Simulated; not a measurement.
**Cu₂WS₄: a line through a two-coordinate scan**

Aim: follow the energy of Cu₂WS₄ (P-42m, No. 111; 7 atoms in the cell) along one coordinate, shift of S4 along [-1 1 0], with the other held at volume per atom at fixed shape = 21.36 Å³.

Computed with an electronic-structure code (DFT PBE+D3(BJ), scalar-relativistic, plane waves, PAW, unless a step's input says otherwise).

39 further runs of the same task are left out: 39 set aside as unsound or not needed.

## Step 1: Starting point

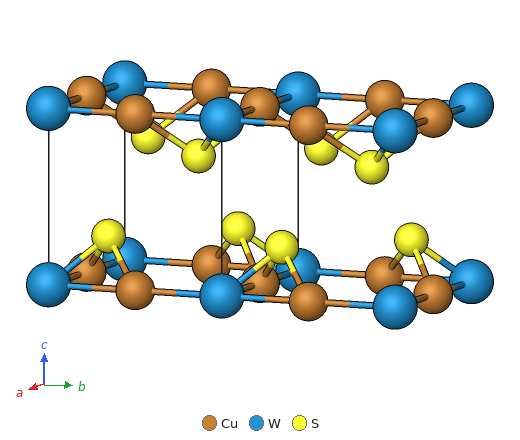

The starting structure, seen slightly off an axis (copper orange, tungsten blue, sulfur yellow). 1×2×1 cells are drawn. Atoms on the faces are drawn again on the opposite ones.

Coordinates:

```cif
data_structure
_symmetry_space_group_name_H-M 'P-42m'
_symmetry_Int_Tables_number 111
_cell_length_a 5.3792
_cell_length_b 5.3792
_cell_length_c 5.0661
_cell_angle_alpha 90.000
_cell_angle_beta 90.000
_cell_angle_gamma 90.000
_cell_volume 146.59
loop_
_atom_site_label
_atom_site_type_symbol
_atom_site_symmetry_multiplicity
_atom_site_Wyckoff_symbol
_atom_site_fract_x
_atom_site_fract_y
_atom_site_fract_z
_atom_site_occupancy
Cu1 Cu 2 e 0.00000 0.50000 0.00000 1
W1 W 1 a 0.00000 0.00000 0.00000 1
S1 S 4 n 0.24042 0.75958 0.25646 1
```

It goes back to an entry of the Materials Project, which need not be the stable form.

This cell was relaxed beforehand with the same method: volume 20.94 Å³/atom, gap on the mesh 1.24 eV.

## Step 2: What is varied

Atoms count from 1 in the order of the input.

The energy is mapped over a free internal coordinate and the cell.

The axes are (1) shift of S4 along [-1 1 0], its symmetry partners moved as symmetry demands (measured in the relaxed cell): 9 values from −0.269 Å; (2) volume per atom at fixed shape: 9 values from 19.27 to 22.62 Å³.

Nothing else is relaxed (all other coordinates fixed). Energies count from the relaxed crystal. Points are written as (first, second).

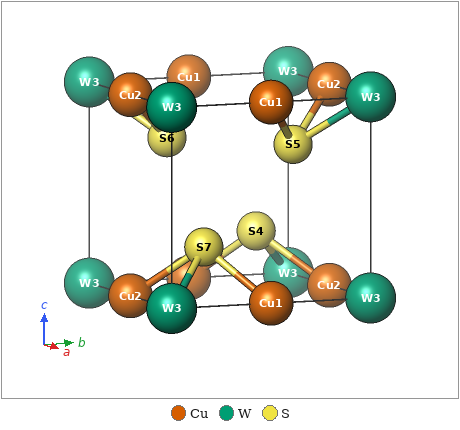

The geometry at (−0.269 Å, 21.36 Å³).

## Step 3: The run at (−0.269 Å, 21.36 Å³)

The input, input.yaml:

```yaml
crystal:
  lattice:
    - [5.4147643051, 0.0, 0.0]
    - [0.0, 5.4147643051, 0.0]
    - [0.0, 0.0, 5.0996476889]
  atoms:
    - { symbol: Cu, position: [0.0, 0.5, 0.0] }
    - { symbol: Cu, position: [0.5, 0.0, 0.0] }
    - { symbol: W, position: [0.0, 0.0, 0.0] }
    - { symbol: S, position: [0.2757816405, 0.7242183595, 0.2564612487] }
    - { symbol: S, position: [0.7242183595, 0.7242183595, 0.7435387513] }
    - { symbol: S, position: [0.2757816405, 0.2757816405, 0.7435387513] }
    - { symbol: S, position: [0.7242183595, 0.2757816405, 0.2564612487] }
basis:
  ecutwfc: 520.0
kpoints:
  mp_grid: { grid: [6, 6, 6] }
hamiltonian:
  xc: pbe
  dispersion: d3bj
scf:
  occupations: { method: gaussian, width: 0.05 }
output:
  forces: true
  stress: true
  eigenvalues: true
```

Started as:

```console
$ dft run input.yaml --threads 4 --pin off --max-ram 8192MiB --backend cpu --events-out ev --progress --plain --runs-dir out
```

The program printed (excerpt; [...] marks lines left out):

```text
Warning: RAYON_NUM_THREADS=4 ignored (pool sized by the plan → 4); use --threads N
[...]
Pseudopotentials: kind: paw
Pseudopotential: Cu, paw, valence charge 19, recommended cutoff 420 eV (normal), Cu.paw
Pseudopotential: W, paw, valence charge 14, recommended cutoff 420 eV (normal), W.paw
Pseudopotential: S, paw, valence charge 6, recommended cutoff 420 eV (normal), S.paw
Functional definition: PBE
[...]
Crystal: 7 atoms, lattice volume = 149.520 Å³
Basis set: ecut = 520 eV, 4047 PW (Γ), exchange–correlation on 90×90×80 points (8 copies of the dense FFT grid, shifted against one another)
Bands: 46, of which v1, the nominal top of the filled ones, is band 38 counted from 1 (37 counted from 0)
Symmetry: 8 space group operations
Space group: P-42m (ITA 111), of the structure as read, at distance tolerance 5.3e-5 Å
k-points: 40 of 216 (time reversal used)
[...]
SCF iter   1: F=—  HF=-27246.850238 eV  |F-HF|=—  |Δ(HF+E_count)|=         —  Δρ=2.63e-3  dr2=1.06e-2  ethr=1.77e-3  ⟨swp⟩=7.2  Hψ=7367  notcnv=0
[...]
SCF iter   9: F=-27246.852303 eV  HF=-27246.852303 eV  |F-HF|=1.34e-8  |Δ(HF+E_count)|=   7.63e-9  Δρ=4.37e-6  dr2=2.47e-8  ethr=1.32e-10  ⟨swp⟩=7.5  Hψ=7064  notcnv=0
[...]
SCF converged after 9 iterations
Free energy (F): -27246.852303 eV
[...]
E sigma→0 (E₀):  -27246.852303 eV
Fermi energy:    7.357094 eV
[...]
--- Forces (eV/Å), atoms counted from 1 ---
  atom   1  Cu    -0.00000000     0.00000000     0.00000000
  atom   2  Cu    -0.00000000     0.00000000     0.00000000
  atom   3  W      0.00000000    -0.00000000    -0.00000000
  atom   4  S     -2.05608717     2.05608717    -1.45649971
  atom   5  S      2.05608717     2.05608717     1.45649971
  atom   6  S     -2.05608717    -2.05608717     1.45649971
  atom   7  S      2.05608717    -2.05608717    -1.45649971
[...]
--- Stress (GPa, compression-positive) ---
      -12.116202       0.000000       0.000000
        0.000000     -12.116202      -0.000000
        0.000000      -0.000000      -8.841971
  P = ⅓ Tr σ = -11.0248 GPa (-110.248 kbar)
--- Band table (eV; the first three rows and the last of 40) ---
[...]
```

Run time: 7.9 s. Hardware: 4 threads of Arm Neoverse V2, shared host; peak memory 0.68 GiB.

On the map this point reads 277 meV/atom.

## Step 4: Point (−0.202 Å, 21.36 Å³)

The input, input.yaml:

```yaml
crystal:
  lattice:
    - [5.4147643051, 0.0, 0.0]
    - [0.0, 5.4147643051, 0.0]
    - [0.0, 0.0, 5.0996476889]
  atoms:
    - { symbol: Cu, position: [0.0, 0.5, 0.0] }
    - { symbol: Cu, position: [0.5, 0.0, 0.0] }
    - { symbol: W, position: [0.0, 0.0, 0.0] }
    - { symbol: S, position: [0.2669480174, 0.7330519826, 0.2564612487] }
    - { symbol: S, position: [0.7330519826, 0.7330519826, 0.7435387513] }
    - { symbol: S, position: [0.2669480174, 0.2669480174, 0.7435387513] }
    - { symbol: S, position: [0.7330519826, 0.2669480174, 0.2564612487] }
basis:
  ecutwfc: 520.0
kpoints:
  mp_grid: { grid: [6, 6, 6] }
hamiltonian:
  xc: pbe
  dispersion: d3bj
scf:
  occupations: { method: gaussian, width: 0.05 }
output:
  forces: true
  stress: true
  eigenvalues: true
```

Started as:

```console
$ dft run input.yaml --threads 4 --pin off --max-ram 8192MiB --backend cpu --events-out ev --progress --plain --runs-dir out
```

The program printed (excerpt; [...] marks lines left out):

```text
[...]
SCF converged after 8 iterations
Free energy (F): -27247.580726 eV
[...]
E sigma→0 (E₀):  -27247.580726 eV
Fermi energy:    7.411389 eV
[...]
--- Forces (eV/Å), atoms counted from 1 ---
  atom   1  Cu    -0.00000000     0.00000000     0.00000000
  atom   2  Cu    -0.00000000     0.00000000     0.00000000
  atom   3  W      0.00000000    -0.00000000    -0.00000000
  atom   4  S     -1.73722419     1.73722419    -1.31051106
  atom   5  S      1.73722419     1.73722419     1.31051106
  atom   6  S     -1.73722419    -1.73722419     1.31051106
  atom   7  S      1.73722419    -1.73722419    -1.31051106
[...]
--- Stress (GPa, compression-positive) ---
      -10.238964       0.000000       0.000000
        0.000000     -10.238964      -0.000000
        0.000000      -0.000000      -7.915436
  P = ⅓ Tr σ = -9.4645 GPa (-94.645 kbar)
--- Band table (eV; the first three rows and the last of 40) ---
[...]
```

Wall time 7.4 s (4 threads of Arm Neoverse V2, shared host); peak memory 0.67 GiB.

Energy on the map's scale: 173 meV/atom.

## Step 5: Grid point (−0.135 Å, 21.36 Å³)

The input, input.yaml:

```yaml
crystal:
  lattice:
    - [5.4147643051, 0.0, 0.0]
    - [0.0, 5.4147643051, 0.0]
    - [0.0, 0.0, 5.0996476889]
  atoms:
    - { symbol: Cu, position: [0.0, 0.5, 0.0] }
    - { symbol: Cu, position: [0.5, 0.0, 0.0] }
    - { symbol: W, position: [0.0, 0.0, 0.0] }
    - { symbol: S, position: [0.2581012489, 0.7418987511, 0.2564612487] }
    - { symbol: S, position: [0.7418987511, 0.7418987511, 0.7435387513] }
    - { symbol: S, position: [0.2581012489, 0.2581012489, 0.7435387513] }
    - { symbol: S, position: [0.7418987511, 0.2581012489, 0.2564612487] }
basis:
  ecutwfc: 520.0
kpoints:
  mp_grid: { grid: [6, 6, 6] }
hamiltonian:
  xc: pbe
  dispersion: d3bj
scf:
  occupations: { method: gaussian, width: 0.05 }
output:
  forces: true
  stress: true
  eigenvalues: true
```

Started as:

```console
$ dft run input.yaml --threads 4 --pin off --max-ram 8192MiB --backend cpu --events-out ev --progress --plain --runs-dir out
```

The program printed (excerpt; [...] marks lines left out):

```text
Warning: RAYON_NUM_THREADS=4 ignored (pool sized by the plan → 4); use --threads N
[...]
Pseudopotentials: kind: paw
Pseudopotential: Cu, paw, valence charge 19, recommended cutoff 420 eV (normal), Cu.paw
Pseudopotential: W, paw, valence charge 14, recommended cutoff 420 eV (normal), W.paw
Pseudopotential: S, paw, valence charge 6, recommended cutoff 420 eV (normal), S.paw
Functional definition: PBE
[...]
Crystal: 7 atoms, lattice volume = 149.520 Å³
Basis set: ecut = 520 eV, 4047 PW (Γ), exchange–correlation on 90×90×80 points (8 copies of the dense FFT grid, shifted against one another)
Bands: 46, of which v1, the nominal top of the filled ones, is band 38 counted from 1 (37 counted from 0)
Symmetry: 8 space group operations
Space group: P-42m (ITA 111), of the structure as read, at distance tolerance 5.3e-5 Å
k-points: 40 of 216 (time reversal used)
[...]
SCF iter   9: F=-27248.171035 eV  HF=-27248.171035 eV  |F-HF|=7.40e-9  |Δ(HF+E_count)|=   6.96e-9  Δρ=3.41e-6  dr2=1.40e-8  ethr=1.32e-10  ⟨swp⟩=7.5  Hψ=6530  notcnv=0
[...]
SCF converged after 9 iterations
Free energy (F): -27248.171035 eV
[...]
E sigma→0 (E₀):  -27248.171035 eV
Fermi energy:    7.448564 eV
[...]
--- Forces (eV/Å), atoms counted from 1 ---
  atom   1  Cu    -0.00000000     0.00000000     0.00000000
  atom   2  Cu    -0.00000000     0.00000000     0.00000000
  atom   3  W      0.00000000    -0.00000000    -0.00000000
  atom   4  S     -1.32717994     1.32717994    -1.07701897
  atom   5  S      1.32717994     1.32717994     1.07701897
  atom   6  S     -1.32717994    -1.32717994     1.07701897
  atom   7  S      1.32717994    -1.32717994    -1.07701897
[...]
--- Stress (GPa, compression-positive) ---
       -7.949047       0.000000       0.000000
        0.000000      -7.949047       0.000000
        0.000000       0.000000      -6.481874
  P = ⅓ Tr σ = -7.4600 GPa (-74.600 kbar)
--- Band table (eV; the first three rows and the last of 40) ---
[...]
```

It took 7.7 s on 4 threads of Arm Neoverse V2, shared host; peak memory 0.68 GiB.

That is 89 meV/atom from the zero.

## Step 6: Point (−0.067 Å, 21.36 Å³)

The input, input.yaml:

```yaml
crystal:
  lattice:
    - [5.4147643051, 0.0, 0.0]
    - [0.0, 5.4147643051, 0.0]
    - [0.0, 0.0, 5.0996476889]
  atoms:
    - { symbol: Cu, position: [0.0, 0.5, 0.0] }
    - { symbol: Cu, position: [0.5, 0.0, 0.0] }
    - { symbol: W, position: [0.0, 0.0, 0.0] }
    - { symbol: S, position: [0.2492544805, 0.7507455195, 0.2564612487] }
    - { symbol: S, position: [0.7507455195, 0.7507455195, 0.7435387513] }
    - { symbol: S, position: [0.2492544805, 0.2492544805, 0.7435387513] }
    - { symbol: S, position: [0.7507455195, 0.2492544805, 0.2564612487] }
basis:
  ecutwfc: 520.0
kpoints:
  mp_grid: { grid: [6, 6, 6] }
hamiltonian:
  xc: pbe
  dispersion: d3bj
scf:
  occupations: { method: gaussian, width: 0.05 }
output:
  forces: true
  stress: true
  eigenvalues: true
  write_density: true
  write_potential: true
  elf: true
  volumetric_format: npy
```

Started as:

```console
$ dft run input.yaml --threads 4 --pin off --max-ram 8192MiB --backend cpu --events-out ev --progress --plain --runs-dir out
```

The program printed:

```text
[... 37 lines left out ...]
SCF 1 converged in 9 iterations: F = -27248.584328 eV  dr2 = 7.44e-9
SCF converged after 9 iterations
Free energy (F): -27248.584328 eV
Harris-Foulkes:  -27248.584328 eV  (|F-HF|=2.15e-9)
Internal energy: -27248.584328 eV  (E = F + TS)
E sigma→0 (E₀):  -27248.584328 eV
Fermi energy:    7.485127 eV
--- Per-component energies (eV) ---
  E_band       = -1369.606407
  E_kinetic    = 1467.405346
  E_local      = -15125.999347  (includes V_loc(G=0)·N_el)
  E_nonlocal   = 899.026625
  E_hartree    = 6627.811412
  E_xc         = -829.558936
  E_vxc        = -812.944015  (∫ρ·V_xc dr)
  E_paw        = -14291.644013  (= ΣΔE_a)
  E_vpaw       = -1052.727857  (= ΣTr[D̂ρ^β])
  E_aug_tail   = 0.000203  (compensation charges beyond the density's cutoff)
  E_ewald      = -5993.407945
  E_disp       = -2.217673  (pairwise vdW)
  E_smearing   = -0.000000  (= −TS)
  E_closure    = -0.000000  (closes the sum)
  Σ components = -27248.584328   (vs F -27248.584328, Δ=0.00e0)
--- Forces (eV/Å), atoms counted from 1 ---
  atom   1  Cu    -0.00000000     0.00000000     0.00000000
  atom   2  Cu    -0.00000000     0.00000000     0.00000000
  atom   3  W      0.00000000    -0.00000000    -0.00000000
  atom   4  S     -0.81048252     0.81048252    -0.73528266
  atom   5  S      0.81048252     0.81048252     0.73528266
  atom   6  S     -0.81048252    -0.81048252     0.73528266
  atom   7  S      0.81048252    -0.81048252    -0.73528266
  max |Σ_I F_I| component: 1.11e-16 eV/Å
--- Stress (GPa, compression-positive) ---
       -5.215777       0.000000       0.000000
        0.000000      -5.215777      -0.000000
        0.000000       0.000000      -4.432130
  P = ⅓ Tr σ = -4.9546 GPa (-49.546 kbar)
--- Band table (eV; the first three rows and the last of 40) ---
  k-point 0: bands = ["-105.4002", "-105.4002", "-67.6629", "-62.8616", "-62.8616", "-62.7437", "-62.7437", "-62.7276", "-62.7276", "-31.9487", "-31.9487", "-31.8588", "-6.6517", "-5.3632", "-5.3632", "-5.3165", "0.8245", "1.4313", "2.2888", "2.8091", "2.8091", "2.8302", "3.3949", "3.7598", "3.7992", "3.7992", "4.3852", "4.3852", "4.6877", "4.7147", "4.7186", "4.9800", "5.1300", "5.1300", "5.5623", "6.1219", "6.1219", "6.6392", "8.2561", "8.4208", "8.5989", "9.0832", "9.0832", "10.0320", "12.5915", "12.9551"]
  k-point 1: bands = ["-105.4002", "-105.4002", "-67.6629", "-62.8616", "-62.8616", "-62.7437", "-62.7437", "-62.7276", "-62.7276", "-31.9487", "-31.9487", "-31.8589", "-6.5864", "-5.3992", "-5.3629", "-5.3629", "0.8848", "1.4934", "2.3392", "2.7653", "2.7815", "2.7815", "3.2850", "3.8116", "3.8520", "3.8520", "4.4053", "4.4053", "4.5066", "4.6882", "4.8401", "5.0110", "5.0110", "5.0406", "5.4060", "6.1626", "6.1626", "6.4131", "8.2191", "8.5614", "8.6363", "9.1053", "9.1053", "10.4848", "12.7008", "13.2038"]
  k-point 2: bands = ["-105.4002", "-105.4002", "-67.6629", "-62.8616", "-62.8616", "-62.7437", "-62.7437", "-62.7276", "-62.7276", "-31.9486", "-31.9486", "-31.8591", "-6.4191", "-5.6014", "-5.3624", "-5.3624", "1.0214", "1.6760", "2.2579", "2.7340", "2.7340", "2.8194", "3.0734", "3.8860", "3.9629", "3.9629", "4.2219", "4.4519", "4.4519", "4.6896", "4.7761", "4.7761", "4.8985", "5.1271", "5.1429", "6.0514", "6.2295", "6.2295", "8.1643", "8.7858", "8.7888", "9.1310", "9.1310", "11.3102", "12.8118", "13.3873"]
  k-point 39: bands = ["-105.4002", "-105.4002", "-67.6631", "-62.8614", "-62.8614", "-62.7437", "-62.7437", "-62.7278", "-62.7275", "-31.9505", "-31.9505", "-31.8592", "-5.7735", "-5.6508", "-5.6508", "-5.5812", "1.6708", "1.6708", "1.7016", "2.6610", "2.7871", "3.1330", "3.2967", "3.2967", "3.6381", "3.6733", "3.6733", "4.0185", "4.5385", "4.5385", "4.6144", "4.6854", "4.6854", "4.7862", "5.1321", "6.7164", "6.9352", "6.9352", "8.7405", "8.7519", "9.6527", "9.6527", "9.8538", "11.3351", "11.3351", "12.3194"]
```

It took 11 s on 4 threads of Arm Neoverse V2, shared host; peak memory 0.68 GiB.

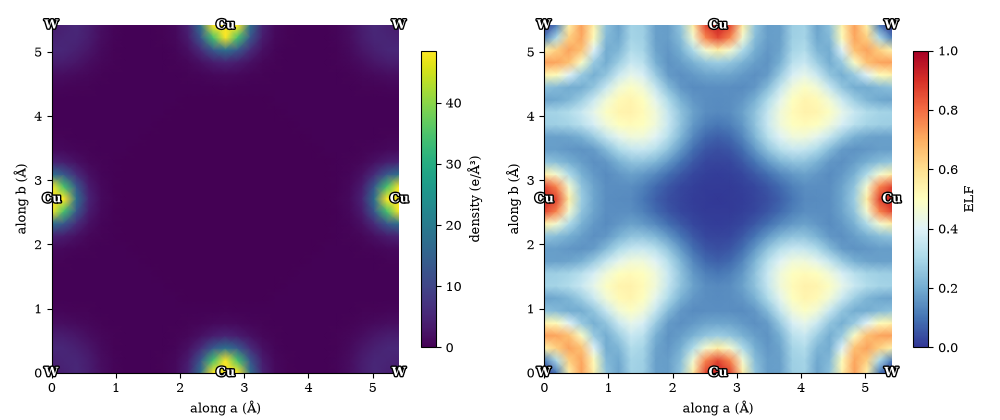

Density (left) and ELF (right) in a lattice plane of the grid's cell (edges 5.41 and 5.41 Å, at 0.000 of the third edge), which holds Cu and W. Only atoms in the plane are labelled; the density scale stops at 48.53 e/Å³. Both are smooth fields of the valence electrons: close to the nuclei they are not physical.

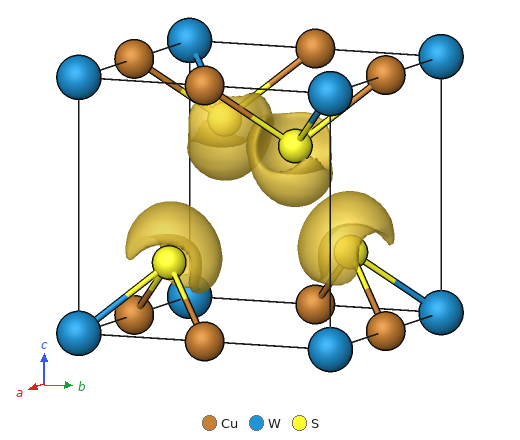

Surface of ELF = 0.85, drawn in one cell.

Outside the cores ELF peaks at 0.93 beside S, off the lines to its neighbours, 0.9 Å from S.

On the map this point reads 30 meV/atom.

## Step 7: Grid point (0.000 Å, 21.36 Å³)

The input, input.yaml:

```yaml
crystal:
  lattice:
    - [5.4147643051, 0.0, 0.0]
    - [0.0, 5.4147643051, 0.0]
    - [0.0, 0.0, 5.0996476889]
  atoms:
    - { symbol: Cu, position: [0.0, 0.5, 0.0] }
    - { symbol: Cu, position: [0.5, 0.0, 0.0] }
    - { symbol: W, position: [0.0, 0.0, 0.0] }
    - { symbol: S, position: [0.2404208574, 0.7595791426, 0.2564612487] }
    - { symbol: S, position: [0.7595791426, 0.7595791426, 0.7435387513] }
    - { symbol: S, position: [0.2404208574, 0.2404208574, 0.7435387513] }
    - { symbol: S, position: [0.7595791426, 0.2404208574, 0.2564612487] }
basis:
  ecutwfc: 520.0
kpoints:
  mp_grid: { grid: [6, 6, 6] }
hamiltonian:
  xc: pbe
  dispersion: d3bj
scf:
  occupations: { method: gaussian, width: 0.05 }
output:
  forces: true
  stress: true
  eigenvalues: true
```

Started as:

```console
$ dft run input.yaml --threads 4 --pin off --max-ram 8192MiB --backend cpu --events-out ev --progress --plain --runs-dir out
```

The program printed (excerpt; [...] marks lines left out):

```text
[...]
SCF converged after 8 iterations
Free energy (F): -27248.776136 eV
[...]
E sigma→0 (E₀):  -27248.776136 eV
Fermi energy:    7.521362 eV
[...]
--- Forces (eV/Å), atoms counted from 1 ---
  atom   1  Cu    -0.00000000     0.00000000     0.00000000
  atom   2  Cu    -0.00000000     0.00000000     0.00000000
  atom   3  W      0.00000000    -0.00000000    -0.00000000
  atom   4  S     -0.16955206     0.16955206    -0.26082072
  atom   5  S      0.16955206     0.16955206     0.26082072
  atom   6  S     -0.16955206    -0.16955206     0.26082072
  atom   7  S      0.16955206    -0.16955206    -0.26082072
[...]
--- Stress (GPa, compression-positive) ---
       -2.009493       0.000000       0.000000
        0.000000      -2.009493      -0.000000
        0.000000      -0.000000      -1.637879
  P = ⅓ Tr σ = -1.8856 GPa (-18.856 kbar)
--- Band table (eV; the first three rows and the last of 40) ---
[...]
```

Run time: 6.8 s. Hardware: 4 threads of Arm Neoverse V2, shared host; peak memory 0.66 GiB.

That is 2.5 meV/atom from the zero.

## Step 8: Point (0.135 Å, 21.36 Å³)

The input, input.yaml:

```yaml
crystal:
  lattice:
    - [5.4147643051, 0.0, 0.0]
    - [0.0, 5.4147643051, 0.0]
    - [0.0, 0.0, 5.0996476889]
  atoms:
    - { symbol: Cu, position: [0.0, 0.5, 0.0] }
    - { symbol: Cu, position: [0.5, 0.0, 0.0] }
    - { symbol: W, position: [0.0, 0.0, 0.0] }
    - { symbol: S, position: [0.2227404659, 0.7772595341, 0.2564612487] }
    - { symbol: S, position: [0.7772595341, 0.7772595341, 0.7435387513] }
    - { symbol: S, position: [0.2227404659, 0.2227404659, 0.7435387513] }
    - { symbol: S, position: [0.7772595341, 0.2227404659, 0.2564612487] }
basis:
  ecutwfc: 520.0
kpoints:
  mp_grid: { grid: [6, 6, 6] }
hamiltonian:
  xc: pbe
  dispersion: d3bj
scf:
  occupations: { method: gaussian, width: 0.05 }
output:
  forces: true
  stress: true
  eigenvalues: true
```

Started as:

```console
$ dft run input.yaml --threads 4 --pin off --max-ram 8192MiB --backend cpu --events-out ev --progress --plain --runs-dir out
```

The program printed (excerpt; [...] marks lines left out):

```text
[...]
SCF converged after 9 iterations
Free energy (F): -27248.281562 eV
[...]
E sigma→0 (E₀):  -27248.281562 eV
Fermi energy:    7.679320 eV
[...]
--- Forces (eV/Å), atoms counted from 1 ---
  atom   1  Cu    -0.00000000     0.00000000     0.00000000
  atom   2  Cu    -0.00000000     0.00000000     0.00000000
  atom   3  W      0.00000000    -0.00000000    -0.00000000
  atom   4  S      1.57320846    -1.57320846     1.21128397
  atom   5  S     -1.57320846    -1.57320846    -1.21128397
  atom   6  S      1.57320846     1.57320846    -1.21128397
  atom   7  S     -1.57320846     1.57320846     1.21128397
[...]
--- Stress (GPa, compression-positive) ---
        5.958128       0.000000      -0.000000
        0.000000       5.958128      -0.000000
       -0.000000      -0.000000       6.849168
  P = ⅓ Tr σ = 6.2551 GPa (62.551 kbar)
--- Band table (eV; the first three rows and the last of 40) ---
[...]
```

It took 7.1 s on 4 threads of Arm Neoverse V2, shared host; peak memory 0.66 GiB.

On the map this point reads 73 meV/atom.

(Part 1 of 2 ends here.)
